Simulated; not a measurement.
System: Rh (space group Fm-3m).

Method: plane-wave DFT, no spin polarisation; energies at scaled volumes of the given cell, shape and fractions fixed, counted from the fit's minimum, third-order Birch-Murnaghan fit. All runs: no spin polarisation.

k mesh 12×12×12; occupations Fermi–Dirac; smearing width 0.05 eV; potentials built-in PAW.

Settings that differ: r2SCAN: density cutoff 2000 eV, wave cutoff 500 eV; LDA: density cutoff 1680 eV, wave cutoff 420 eV; PBE: density cutoff 1680 eV, wave cutoff 420 eV.

Describe the result: the pressure against volume, with one curve for each functional. The cases: r2SCAN; LDA; PBE.

The fitted equilibrium volumes, smallest first, are LDA 13.216, r2SCAN 13.710, PBE 14.037 Å³/atom. The fitted bulk moduli, smallest first, are PBE 258.1, r2SCAN 282.5, LDA 318.7 GPa. For r2SCAN, the pressure falls from 21.61 GPa at volume 12.85 Å³/atom to −13.55 GPa at 14.49 Å³/atom, and changes sign near 13.71 Å³/atom. For LDA, the pressure falls from 9.57 GPa at volume 12.85 Å³/atom to −23.20 GPa at 14.49 Å³/atom, and changes sign near 13.22 Å³/atom.

r2SCAN:
| volume (Å³/atom) | pressure (GPa) |
| --- | --- |
| 12.85 | 21.61 |
| 13.12 | 13.81 |
| 13.40 | 6.91 |
| 13.67 | 0.80 |
| 13.94 | −4.59 |
| 14.22 | −9.35 |
| 14.49 | −13.55 |

LDA:
| volume (Å³/atom) | pressure (GPa) |
| --- | --- |
| 12.85 | 9.57 |
| 13.12 | 2.25 |
| 13.40 | −4.21 |
| 13.67 | −9.91 |
| 13.94 | −14.92 |
| 14.22 | −19.33 |
| 14.49 | −23.20 |

PBE:
| volume (Å³/atom) | pressure (GPa) |
| --- | --- |
| 12.85 | 28.58 |
| 13.12 | 20.62 |
| 13.40 | 13.55 |
| 13.67 | 7.28 |
| 13.94 | 1.72 |
| 14.22 | −3.21 |
| 14.49 | −7.57 |

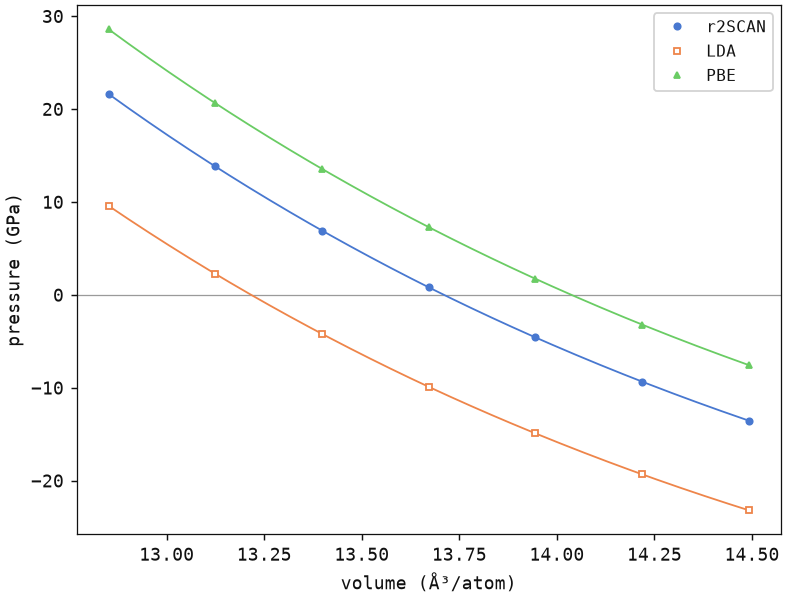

Wall times: PBE single point (7 runs), 0.6 to 0.84 s each; LDA single point (7 runs), 0.68 to 1 s each; r2SCAN single point (7 runs), 1.1 to 1.7 s each; PBE equation of state, 4.7 s; LDA equation of state, 5.6 s; r2SCAN equation of state, 8.8 s. They ran on 2 threads of AMD EPYC 7R43 (Zen 3). This isn't a like-for-like benchmark. The hosts were shared, so the times are rough. The program was a development build.
